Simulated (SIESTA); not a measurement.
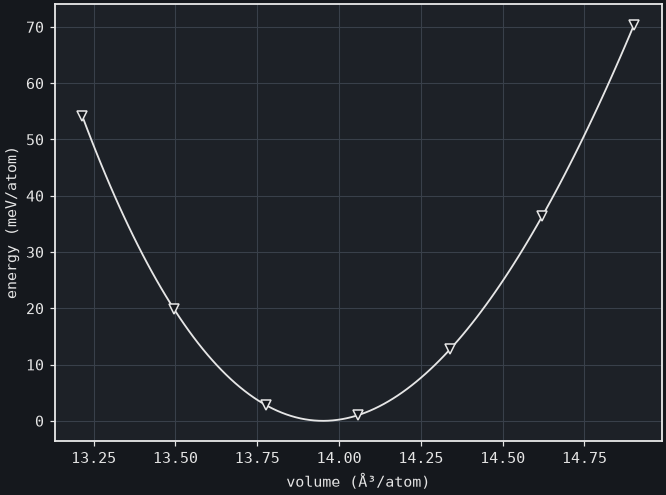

Plotted: energy against volume for Ir, space group Fm-3m (No. 225).

The given structure:
```
Ir
1.0
     0.00000    1.91560    1.91560
     1.91560    0.00000    1.91560
     1.91560    1.91560    0.00000
Ir
1
Cartesian
  0.0000 0.0000 0.0000
```

How it was computed, with SIESTA 5.4.2: DFT in numerical atomic orbitals with pseudopotentials, no spin polarisation; energies at scaled volumes of the given cell, shape and fractions fixed, counted from the fit's minimum, third-order Birch-Murnaghan fit. Level: LDA.

- k mesh: 12×12×12
- occupations: Fermi–Dirac
- smearing width: 0.05 eV
- potentials: PseudoDojo 0.4 standard, converted to PSML, two zetas on semicore shells
- program settings: basis DZP, mesh cutoff 800 Ry

From this curve and the settings, what does the calculation give for the pressure at the same points?

The pressure falls from 24.88 GPa at volume 13.22 Å³/atom to −22.10 GPa at 14.90 Å³/atom, and changes sign near 13.95 Å³/atom.

```csv
volume (Å³/atom),pressure (GPa)
13.22,24.88
13.50,14.69
13.78,5.00
14.06,-3.02
14.34,-10.15
14.62,-16.56
14.90,-22.10
```

Caveats: mulliken charges mean little with such far-reaching orbitals; short basis over semicore shells; valence orbitals made in semicore potential.

Timing: a run of the LDA equation of state behind this took 2.5 min on one thread of Intel Xeon 6975P-C (Granite Rapids). The host was shared with other jobs, which can slow a run.
